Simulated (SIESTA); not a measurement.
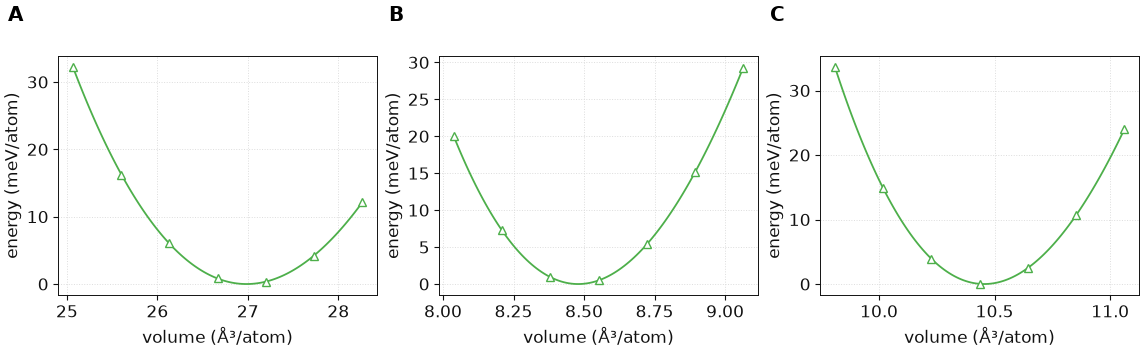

Each panel shows the energy against volume for one of these solids: Sb, Fm-3m (No. 225); TiB₂, P6/mmm (No. 191); TiO₂, P4_2/mnm (No. 136).

Computed with SIESTA 5.4.2: DFT in numerical atomic orbitals with pseudopotentials, no spin polarisation; energies at scaled volumes of the given cell, shape and fractions fixed, counted from the fit's minimum, third-order Birch-Murnaghan fit. Level: PBEsol.

Match the panels to the solids.

A is Sb (energy from 0.33 meV/atom to 32.24 meV/atom, V0 26.98 Å³/atom, B0 68.3 GPa); B is TiB₂ (energy from 0.48 meV/atom to 29.30 meV/atom, V0 8.479 Å³/atom, B0 258 GPa); C is TiO₂ (energy from 0.02 meV/atom to 33.66 meV/atom, V0 10.46 Å³/atom, B0 242 GPa).

For Sb, limits of the calculation: mulliken charges mean little with such far-reaching orbitals.

For TiB₂, limits of the calculation: mulliken charges mean little with such far-reaching orbitals; the atomic fractions, and in a volume scan the shape, are frozen while scaling, which makes layered, chain and framework solids too stiff.

For TiO₂, limits of the calculation: mulliken charges mean little with such far-reaching orbitals; the atomic fractions, and in a volume scan the shape, are frozen while scaling, which makes layered, chain and framework solids too stiff.

Run times: 3 timed runs behind this (PBEsol equation of state) took 2.7 to 20 min of wall time each, on one thread of various AMD EPYC, Arm Neoverse and Intel Xeon processors. The hosts were shared with other jobs.
